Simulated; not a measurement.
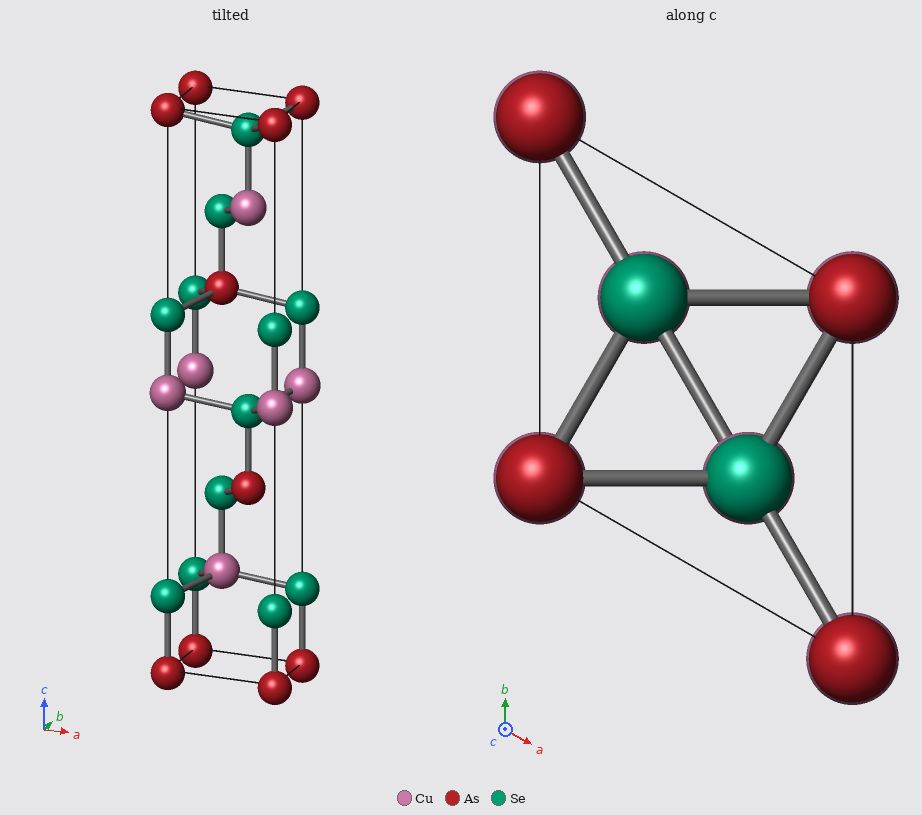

Structure drawing (ball-and-stick), viewed slightly off an axis and along the c axis. Atoms at the boundary of the conventional unit cell (the box) are drawn once for each face, edge or corner they touch. Cell: a = 4.39 Å, b = 4.39 Å, c = 17.62 Å, α = 90.00°, β = 90.00°, γ = 120.00°.

Origin of the cell: a structure listed in the Materials Project. Earlier steps of the study may have refined or changed the cell and positions. It went into a calculation with the program.

**Describe the crystal.**

Formula: CuAsSe$_{2}$. The lattice is rhombohedral (trigonal R) and the space group R3m (No. 160). The cell has 12 atoms, namely 3 Cu, 3 As, 6 Se. About every Cu there are four Se in a distorted tetrahedral arrangement at about 2.4 to 2.6 Å. Each As atom has four Se in a distorted tetrahedral arrangement at about 2.4 to 2.6 Å around it. Se takes two kinds of site: 3a with three Cu and one As in a distorted tetrahedral arrangement (about 2.6 Å to Cu, 2.4 Å to As); 3a with three As and one Cu in a distorted tetrahedral arrangement (about 2.6 Å to As, 2.4 Å to Cu). The bonds build a three-dimensional framework.

Run with an electronic-structure code, DFT PBEsol, scalar-relativistic, plane waves, PAW and these settings: plane-wave cutoff 420 eV, k-points about 0.19 Å⁻¹ apart, Gaussian smearing of 0.02 eV, no spin polarisation.

**Predict the gap.**

A semiconductor at this level, with a gap of 0.30 eV, indirect.

**State the Bader charges by element.**

Cu +0.36 e; As +0.46 e; Se -0.48 to -0.35 e.

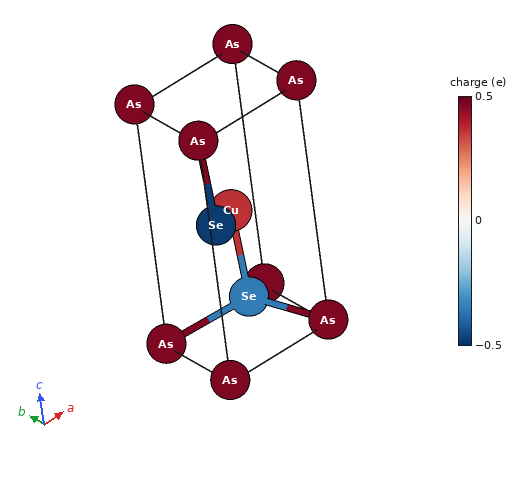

The atoms coloured by those charges. The run's cell of 4 atoms is drawn in a reduced setting, so axes and origin can differ from the first picture.

**Are forces and stress small enough to call this relaxed?**

No. The largest force is 0.10 eV/Å, on Se. The pressure is -3.0 GPa, so the cell would contract.

Run time: the PBEsol single point behind this (4 atoms in its input) took 2.7 min of wall time on one thread (processor not recorded). Command: `dft run input.yaml --threads 1 --pin off --max-ram 2560MiB --backend cpu --events-out ev --progress --plain --runs-dir out`. The program was a development build.
